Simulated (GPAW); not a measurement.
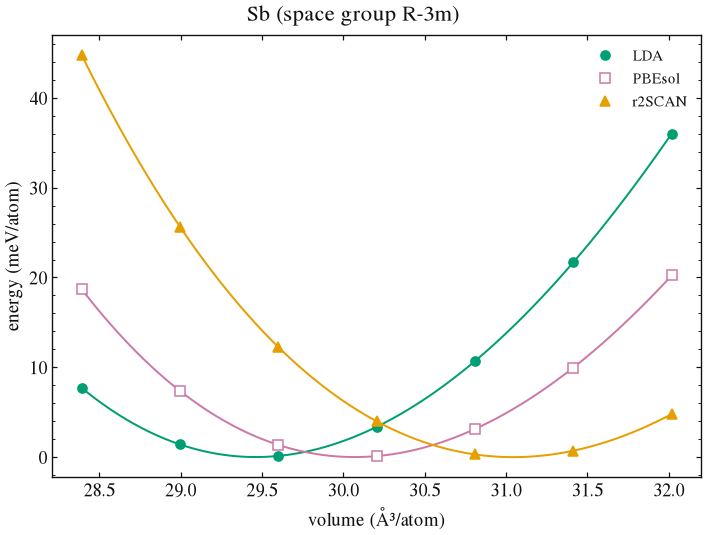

**Figure.** Energy against volume, with one curve for each functional, for Sb (space group R-3m).

Settings that differ: LDA: k mesh 6×6×6, potentials GPAW-PAW-data-sets-(gpaw-data-1.2.1); PBEsol: k mesh 8×8×8, potentials PAW-data-sets-made-by gpaw-setup-for-the-functional; r2SCAN: k mesh 6×6×6, potentials GPAW-PAW-data-sets-(gpaw-data-1.2.1).

The fitted equilibrium volumes, smallest first, are LDA 29.461, PBEsol 30.070, r2SCAN 31.045 Å³/atom. The fitted bulk moduli, smallest first, are r2SCAN 53.4, PBEsol 57.6, LDA 59.8 GPa.

How it was computed, with GPAW 26.7.0: PAW DFT in plane waves, on a grid or in atomic orbitals, no spin polarisation; energies at scaled volumes of the given cell, shape and fractions fixed, counted from the fit's minimum, third-order Birch-Murnaghan fit. All runs: no spin polarisation.

| setting | value |
| --- | --- |
| occupations | Fermi–Dirac |
| smearing width | 0.05 eV |
| wave cutoff | 600 eV |

Limits of the calculation: the atomic fractions, and in a volume scan the shape, are frozen while scaling, which makes layered, chain and framework solids too stiff.

Wall times with 2 atoms in the input: LDA equation of state, 2.9 min on one thread of Arm Neoverse V2; r2SCAN equation of state, 3.7 min on 4 MPI ranks of Intel Xeon 6975P-C (Granite Rapids); PBEsol equation of state, 7.3 min on one thread of Arm Neoverse V1. This isn't a like-for-like benchmark. The hosts were shared with other jobs, which can slow a run.
